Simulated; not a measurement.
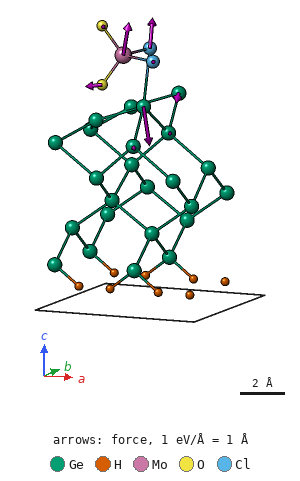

Starting geometry of a slab of composition Ge24MoH8Cl2O2 (cut from the Fd-3m phase) with the computed forces as purple arrows. The picture is a ball-and-stick view of the cell of the calculation, outlined in the plane, without the vacuum (origin shifted), seen slightly off an axis.

Case: 1 MoO2Cl2 a cell, flat, over a hollow Ge-Ge site. The slab is the (1 0 0) face of Ge with MoO2Cl2 on it. 12 atoms are held fixed.

Level of theory: DFT PBE+D3(BJ), scalar-relativistic, plane waves, PAW.

The input:
```yaml
crystal:
  lattice:
    - [8.0601468066, 0.0, 0.0]
    - [0.0, 8.0601468066, 0.0]
    - [0.0, 0.0, 29.0336764922]
  atoms:
    - { symbol: Ge, position: [0.5, 0.25, 0.3059669662] }
    - { symbol: Ge, position: [0.5, 0.75, 0.3059669662] }
    - { symbol: Ge, position: [0.0, 0.25, 0.3059669662] }
    - { symbol: Ge, position: [0.0, 0.75, 0.3059669662] }
    - { symbol: Ge, position: [0.5, 0.5, 0.3550426013] }
    - { symbol: Ge, position: [0.5, 0.0, 0.3550426013] }
    - { symbol: Ge, position: [0.0, 0.5, 0.3550426013] }
    - { symbol: Ge, position: [0.0, 0.0, 0.3550426013] }
    - { symbol: Ge, position: [0.75, 0.5, 0.4041182365] }
    - { symbol: Ge, position: [0.75, 0.0, 0.4041182365] }
    - { symbol: Ge, position: [0.25, 0.5, 0.4041182365] }
    - { symbol: Ge, position: [0.25, 0.0, 0.4041182365] }
    - { symbol: Ge, position: [0.7625359795, 0.75, 0.451246422] }
    - { symbol: Ge, position: [0.7625359795, 0.25, 0.451246422] }
    - { symbol: Ge, position: [0.2437458606, 0.75, 0.4553493319] }
    - { symbol: Ge, position: [0.2437458606, 0.25, 0.4553493319] }
    - { symbol: Ge, position: [-0.0062783379, 0.75, 0.5071419433] }
    - { symbol: Ge, position: [-0.0062783379, 0.25, 0.5071419433] }
    - { symbol: Ge, position: [0.5042440443, 0.75, 0.5037283429] }
    - { symbol: Ge, position: [0.5042440443, 0.25, 0.5037283429] }
    - { symbol: Ge, position: [0.947580539, 0.0, 0.5597435689] }
    - { symbol: Ge, position: [0.947580539, 0.5, 0.5597435689] }
    - { symbol: Ge, position: [0.6490232358, 0.0, 0.5319768557] }
    - { symbol: Ge, position: [0.6490232358, 0.5, 0.5319768557] }
    - { symbol: H, position: [0.3498501228, 0.25, 0.2732603358] }
    - { symbol: H, position: [0.3498501228, 0.75, 0.2732603358] }
    - { symbol: H, position: [0.8486552822, 0.25, 0.2737371641] }
    - { symbol: H, position: [0.8486552822, 0.75, 0.2737371641] }
    - { symbol: H, position: [0.6523907788, 0.25, 0.2741093085] }
    - { symbol: H, position: [0.6523907788, 0.75, 0.2741093085] }
    - { symbol: H, position: [0.1511611589, 0.25, 0.2736160122] }
    - { symbol: H, position: [0.1511611589, 0.75, 0.2736160122] }
    - { symbol: Mo, position: [0.907712747, 0.8034674462, 0.6509480019] }
    - { symbol: O, position: [0.7983018874, 0.75, 0.6031414487] }
    - { symbol: O, position: [0.7983018874, 0.75, 0.6987579993] }
    - { symbol: Cl, position: [0.9526243474, 1.0802421745, 0.6509480019] }
    - { symbol: Cl, position: [1.153679632, 0.6688642872, 0.6509480019] }
basis:
  ecutwfc: 420
kpoints:
  mp_grid: { grid: [3, 3, 1] }
hamiltonian:
  xc: pbe
  dispersion: d3bj
scf:
  occupations: { method: gaussian, width: 0.1 }
output:
  forces: true
  eigenvalues: true
  write_density: true
  write_potential: true
  elf: true
  volumetric_format: npy
relax:
  adjacent_minimum: "off"
  f_tol: 0.04
  max_steps: 100
  constraints: [{ sites: [0, 1, 2, 3, 4, 5, 6, 7, 8, 9, 10, 11] }]
efield:
  axis: 3
  dipole_correction: true
  ramp_width: 0.04
```

Launched with:
```bash
dft run input.yaml --threads 8 --pin off --max-ram 20480MiB --backend cpu --events-out ev --progress --plain --runs-dir out
```

### Is this structure relaxed? If not, where do the atoms go?

It isn't relaxed: the largest force vector, on Ge21, is 1.90 eV/Å. The final displacements have little in common with the starting forces (cosine between the two patterns −0.07). The atom that moves furthest is Cl36 (2.97 Å at 71° to the normal (−c side)). Largest moves by element: Cl 2.97 Å, O 2.93 Å, Mo 1.19 Å, Ge 0.45 Å, H 0.02 Å. The lattice vectors keep their values. Among the contacts that change: Ge23–Cl36 4.282 → 2.339 Å, Ge21–Cl36 2.726 → 3.351 Å, Ge21–Mo33 3.102 → 2.704 Å, Mo33–Cl36 2.260 → 2.655 Å. New bonds form, among them: Ge23–Cl36 (4.28 → 2.34 Å). Among the angles between lasting bonds that change: Cl36–Mo33–Cl37 109.5° → 158.4°, O35–Mo33–Cl36 109.5° → 83.9°, O34–Mo33–Cl36 109.5° → 85.0°. Over 33 accepted moves (35 points after the start) the energy falls by 1.723 eV per cell of the calculation. The largest force component goes from 1.9 to 0.035 eV/Å. The line search rejected the trial step at point 32 of the run, counted from 0. 1 step only repeated the SCF at the same geometry. The run took 43 min on 8 threads of Arm Neoverse V1, on a shared host, peak memory 8.5 GiB.

Limits of the set-up: the periodic images lie only 8.1 Å apart, so the values are limited by the cell's size.
